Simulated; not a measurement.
## A series of single points on GaN

System: GaN (Pmc2₁, 8 atoms in the cell).
Method: DFT PBE, scalar-relativistic, plane waves, PAW, PAW set soft_1, no spin polarisation.

The 7 runs differ only in the geometry, by a shift of atoms along one path in a fixed cell. The shift s is measured from run 4: N6 moves along the Cartesian direction (0.00, 0.00, −1.00), and Ga1, Ga2, Ga3, Ga4, N5, N7 and N8 with it in fixed proportion. The structure derives from an entry of the Crystallography Open Database.

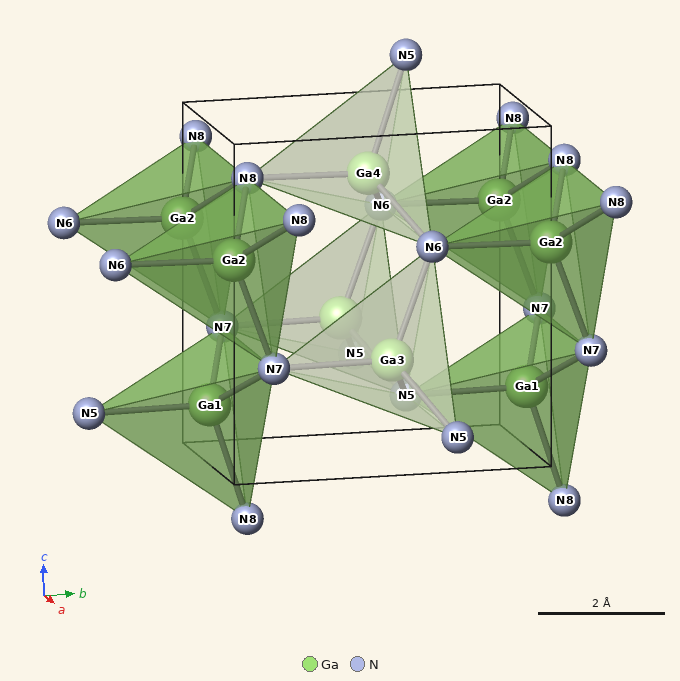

Figure 1. The structure of run 4 (polyhedral view of the cell of the calculation, seen slightly off an axis; polyhedra are completed across the faces of the cell; atoms are numbered from 1 in the order of the input).

### Input of run 4
```yaml
crystal:
  lattice:
    - [-3.2185392711, 0.0, 0.0]
    - [0.0, 0.0, -5.243377885]
    - [1.0e-10, -5.5746735437, 0.0]
  atoms:
    - { symbol: Ga, position: [0.5, 0.0035935374, 0.1733667261] }
    - { symbol: Ga, position: [0.0, -0.001866819, 0.6599666073] }
    - { symbol: Ga, position: [0.0, 0.498133181, 0.3400333927] }
    - { symbol: Ga, position: [0.5, 0.5035935374, 0.8266332739] }
    - { symbol: "N", position: [0.5, 0.6229517761, 0.1677992784] }
    - { symbol: "N", position: [0.0, 0.6253215055, 0.665534055] }
    - { symbol: "N", position: [0.0, 0.1253215055, 0.334465945] }
    - { symbol: "N", position: [0.5, 0.1229517761, 0.8322007216] }
basis:
  ecutwfc: 520.0
kpoints:
  mp_grid: { grid: [8, 6, 6] }
hamiltonian:
  xc: pbe
  pseudopotentials: { kind: paw, paw: { folder: soft_1 } }
scf:
  occupations: { method: gaussian, width: 0.05 }
output:
  forces: true
  stress: true
  eigenvalues: true
```

Command:
```bash
dft run input.yaml --threads 4 --pin off --max-ram 8192MiB --backend cpu --events-out ev --progress --plain --runs-dir out
```

Lattice vectors (Å) and fractional positions of run 4:
```
  -3.218539    0.000000    0.000000
   0.000000    0.000000   -5.243378
   0.000000   -5.574674    0.000000
Ga  0.500000  0.003594  0.173367
Ga  0.000000 -0.001867  0.659967
Ga  0.000000  0.498133  0.340033
Ga  0.500000  0.503594  0.826633
N   0.500000  0.622952  0.167799
N  -0.000000  0.625322  0.665534
N  -0.000000  0.125322  0.334466
N   0.500000  0.122952  0.832201
```

Run 6 differs from it as follows:
```diff
-    - { symbol: Ga, position: [0.5, 0.0035935374, 0.1733667261] }
-    - { symbol: Ga, position: [0.0, -0.001866819, 0.6599666073] }
-    - { symbol: Ga, position: [0.0, 0.498133181, 0.3400333927] }
-    - { symbol: Ga, position: [0.5, 0.5035935374, 0.8266332739] }
-    - { symbol: "N", position: [0.5, 0.6229517761, 0.1677992784] }
-    - { symbol: "N", position: [0.0, 0.6253215055, 0.665534055] }
-    - { symbol: "N", position: [0.0, 0.1253215055, 0.334465945] }
-    - { symbol: "N", position: [0.5, 0.1229517761, 0.8322007216] }
+    - { symbol: Ga, position: [0.5, 0.0007774571, 0.1733688066] }
+    - { symbol: Ga, position: [0.0, -0.0046828992, 0.6599686879] }
+    - { symbol: Ga, position: [0.0, 0.4953171008, 0.3400313121] }
+    - { symbol: Ga, position: [0.5, 0.5007774571, 0.8266311934] }
+    - { symbol: "N", position: [0.5, 0.6369694503, 0.167812465] }
+    - { symbol: "N", position: [0.0, 0.6393391798, 0.6655472416] }
+    - { symbol: "N", position: [0.0, 0.1393391798, 0.3344527584] }
+    - { symbol: "N", position: [0.5, 0.1369694503, 0.832187535] }
```

### Results, with one run withheld

```tsv
run	shift s of N6 (Å)	free energy per atom, from the lowest run given (meV)	pressure (GPa)	gap on the mesh (eV)	force along the path (eV/Å)
1	−0.0980	30.74	1.37	1.56	4.434
2	−0.0490	8.68	0.58	1.63	2.644
3	−0.0245	2.35	0.34	1.68	1.454
4	0.0000	0.00	0.23	1.68	0.044
5	0.0245	2.33	0.27	1.65	−1.606
6	0.0735	?	?	?	?
7	0.0980	45.48	1.57	1.54	−8.245
```

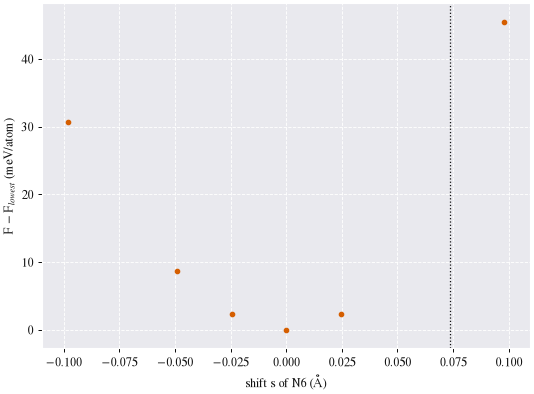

Figure 2. Free energy per atom of the runs given; the dotted line marks run 6.

What should run 6 give?

A cubic polynomial in the coordinate, fitted to the 6 runs given, misses them by at most 0.04 meV per atom. With x = s + 0.0082, it reads F = 0.25568 − 67.468 x + 3768.8 x² + 8248.8 x³ (meV per atom). At run 6 it gives 24.40 meV per atom, and the run itself gives 24.18. The slope of the fit gives a force −dF/ds of −5.708 eV/Å along the path (summed over the atoms that move), and the printed forces give −5.722 eV/Å. The fit has its minimum at s = 0.0005 Å. The gap on the mesh lies between 1.54 eV (run 7) and 1.68 eV (run 4); run 6 has 1.58 eV. These are gaps of this functional on this mesh, which can miss the band edges; they aren't the measured gap.

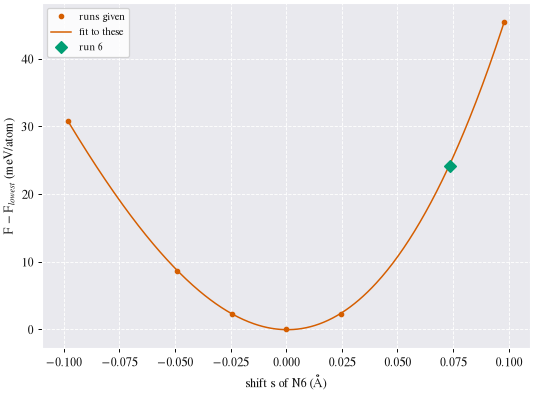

Figure 3. The fit and the withheld run.

### Output, shortened to warnings, some set-up lines, iterations and results (run 6)
```
Basis set: ecut = 520 eV, 2521 PW (Γ), exchange–correlation on 48×80×90 points (8 copies of the dense FFT grid, shifted against one another)
Symmetry: 4 space group operations
k-points: 80 of 288 (time reversal used)
Initial density: superposition of atomic densities (chi_scale 0.1, normalization cell, long waves kept (reshape's long-wave potential 0.02 eV rms))
[...]
SCF iter   1: F=—  HF=-16674.085305 eV  |F-HF|=—  |Δ(HF+E_count)|=         —  Δρ=1.09e-1  dr2=9.85e0  ethr=3.10e-3  ⟨swp⟩=5.3  Hψ=11995  notcnv=0  defer=2
SCF iter   2: F=—  HF=-16671.638896 eV  |F-HF|=—  |Δ(HF+E_count)|=    2.45e0  Δρ=4.62e-2  dr2=1.05e0  ethr=3.10e-3  ⟨swp⟩=2.6  Hψ=7542  notcnv=0  defer=271
SCF iter   3: F=—  HF=-16671.469238 eV  |F-HF|=—  |Δ(HF+E_count)|=   1.70e-1  Δρ=1.80e-2  dr2=2.22e-1  ethr=1.46e-3  ⟨swp⟩=2.0  Hψ=3618  notcnv=0  defer=271
SCF iter   4: F=—  HF=-16671.441824 eV  |F-HF|=—  |Δ(HF+E_count)|=   2.74e-2  Δρ=3.25e-3  dr2=1.24e-2  ethr=3.09e-4  ⟨swp⟩=3.0  Hψ=6498  notcnv=0  defer=271
SCF iter   5: F=—  HF=-16671.438768 eV  |F-HF|=—  |Δ(HF+E_count)|=   3.06e-3  Δρ=2.79e-3  dr2=4.55e-3  ethr=1.72e-5  ⟨swp⟩=2.0  Hψ=6481  notcnv=0  defer=191
SCF iter   6: F=—  HF=-16671.441857 eV  |F-HF|=—  |Δ(HF+E_count)|=   3.09e-3  Δρ=7.23e-4  dr2=3.94e-4  ethr=6.32e-6  ⟨swp⟩=2.9  Hψ=6487  notcnv=0  defer=191
SCF iter   7: F=—  HF=-16671.442175 eV  |F-HF|=—  |Δ(HF+E_count)|=   3.18e-4  Δρ=1.27e-4  dr2=1.74e-5  ethr=5.47e-7  ⟨swp⟩=2.0  Hψ=5984  notcnv=0  defer=191
SCF iter   8: F=—  HF=-16671.442241 eV  |F-HF|=—  |Δ(HF+E_count)|=   6.58e-5  Δρ=9.26e-5  dr2=7.87e-6  ethr=2.42e-8  ⟨swp⟩=2.0  Hψ=6320  notcnv=0  defer=191
SCF iter   9: F=—  HF=-16671.442239 eV  |F-HF|=—  |Δ(HF+E_count)|=   1.87e-6  Δρ=1.17e-5  dr2=1.14e-7  ethr=1.09e-8  ⟨swp⟩=2.0  Hψ=6008  notcnv=0  defer=191
SCF iter  10: F=-16671.442239 eV  HF=-16671.442239 eV  |F-HF|=5.49e-10  |Δ(HF+E_count)|=   1.77e-7  Δρ=4.98e-6  dr2=2.16e-8  ethr=1.39e-10  ⟨swp⟩=10.1  Hψ=15654  notcnv=0
SCF 1 converged in 10 iterations: F = -16671.442239 eV  dr2 = 2.16e-8
SCF converged after 10 iterations
Free energy (F): -16671.442239 eV
Harris-Foulkes:  -16671.442239 eV  (|F-HF|=5.49e-10)
Internal energy: -16671.442239 eV  (E = F + TS)
E sigma→0 (E₀):  -16671.442239 eV
Fermi energy:    10.144268 eV
--- Per-component energies (eV) ---
  E_band       = -50.317887
  E_kinetic    = 958.862809
  E_local      = -5767.952032  (includes V_loc(G=0)·N_el)
  E_nonlocal   = -217.729843
  E_hartree    = 3622.138374
  E_xc         = -487.850360
  E_vxc        = -521.846839  (∫ρ·V_xc dr)
  E_paw        = -8499.001725  (= ΣΔE_a)
  E_vpaw       = -1745.929149  (= ΣTr[D̂ρ^β])
  E_aug_tail   = -0.000058  (compensation charges beyond the density's cutoff)
  E_ewald      = -6279.909405
  E_smearing   = -0.000000  (= −TS)
  E_closure    = 0.000000  (closes the sum)
  Σ components = -16671.442239   (vs F -16671.442239, Δ=0.00e0)
--- Forces (eV/Å), atoms counted from 1 ---
  atom   1  Ga    -0.00000000     0.76023280    -0.73854348
  atom   2  Ga     0.00000000    -0.78352071    -1.64394246
  atom   3  Ga    -0.00000000     0.78352071    -1.64394246
  atom   4  Ga     0.00000000    -0.76023280    -0.73854348
  atom   5  N      0.00000000    -0.01818350     1.02950143
  atom   6  N      0.00000000    -0.03379484     1.35298768
  atom   7  N     -0.00000000     0.03379484     1.35298768
  atom   8  N     -0.00000000     0.01818350     1.02950143
  max |Σ_I F_I| component: 6.35e-6 eV/Å
--- Stress (GPa, compression-positive) ---
       -2.358449       0.000000       0.000000
        0.000000      -2.366507       0.000000
        0.000000       0.000000       7.457766
  P = ⅓ Tr σ = 0.9109 GPa (9.109 kbar)
```

Run times: 7 timed runs behind this (PBE single point; inputs of 8 atoms) took 9.1 to 15 s of wall time each (median 11 s), on 4 threads of Intel Xeon Platinum 8488C (Sapphire Rapids). The hosts were shared, and the program was a development build.
